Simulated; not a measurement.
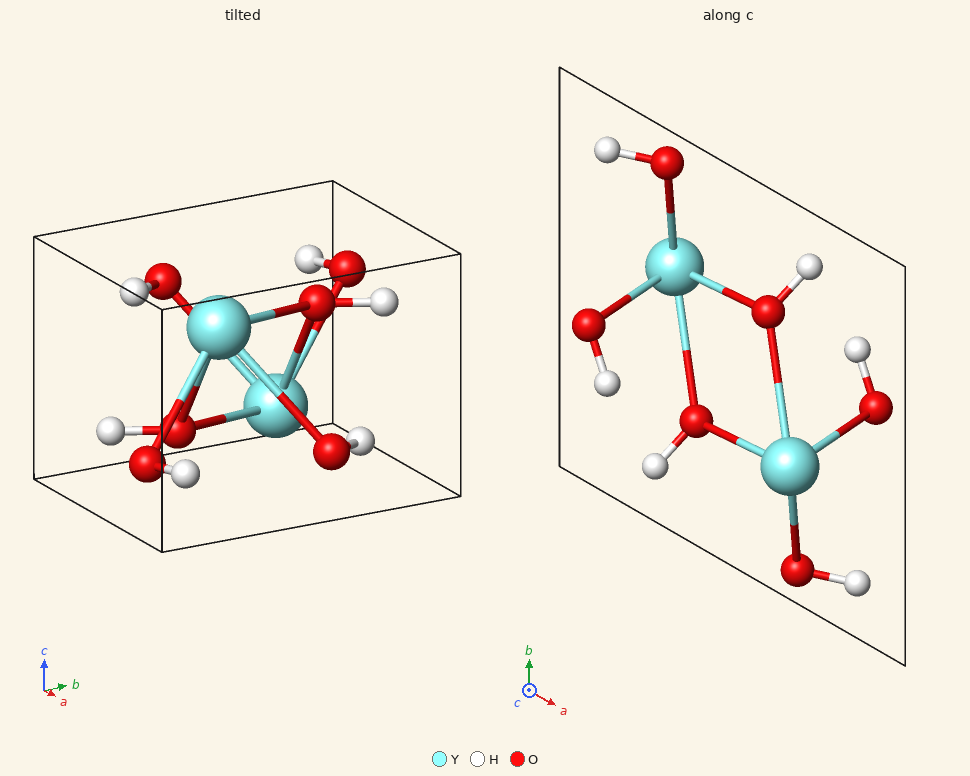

The image is a ball-and-stick drawing of a crystal, viewed slightly off an axis and along the c axis. One conventional unit cell is outlined, and atoms on its boundary appear in each equivalent place.

YH₃O₃, space group P6_3/m (No. 176), a = 6.280 Å, b = 6.280 Å, c = 3.531 Å, α = 90.00°, β = 90.00°, γ = 120.00°. The cell started as a structure listed in the Materials Project. Earlier steps of the study may have refined or changed the cell and positions. It went into a calculation with the program.

This one geometry was computed with an electronic-structure code (DFT, plane waves, PAW) at five levels of theory: PBE0, HSE06, r2SCAN, PBE and PBE with spin-orbit coupling. It was relaxed beforehand with r2SCAN.

Question: Which level gives the highest pressure at this volume, and what does that say about its equilibrium volume?

Answer: Highest: PBE (3.5 GPa) and PBE with spin-orbit coupling (3.5 GPa), which points to the largest equilibrium volume. Lowest, with the smallest volume: PBE0 (-0.5 GPa), HSE06 (-0.4 GPa) and r2SCAN (0.0 GPa). Levels within 0.5 GPa of each other can't be told apart.

Question: How does the band gap change with the level of theory?

Answer: PBE with spin-orbit coupling: a gap of 3.85 eV, direct; PBE: a gap of 3.85 eV, direct; r2SCAN: a gap of 4.41 eV, direct; HSE06: a gap of 5.56 eV, direct; PBE0: a gap of 6.30 eV, direct.

Question: Collect the results in a table.

Answer:
| level | cutoff (eV) | k-mesh of the run's cell | gap (eV) | pressure (GPa) |
| --- | --- | --- | --- | --- |
| PBE0 | 420 | 6×6×4 | 6.30 | -0.5 |
| HSE06 | 420 | 6×6×4 | 5.56 | -0.4 |
| r2SCAN | 500 | 6×6×8 | 4.41 | 0.0 |
| PBE | 420 | 6×6×8 | 3.85 | 3.5 |
| PBE with spin-orbit coupling | 420 | 6×6×8 | 3.85 | 3.5 |

Gaps are taken on the k-mesh, the band path or extra points of each run.

Cost: 5 timed runs behind this (inputs of 14 atoms) took 22 s to 2 min of wall time each (median 30 s), on one NVIDIA H100 GPU, with 2 threads of AMD EPYC 7R13 (Zen 3). For example: r2SCAN single point, 22 s; PBE band structure, 30 s; PBE0 single point, 1.8 min; HSE06 single point, 2 min. The times give a sense of scale, and aren't a controlled comparison. The hosts were shared, so the times are rough. The program was a development build.
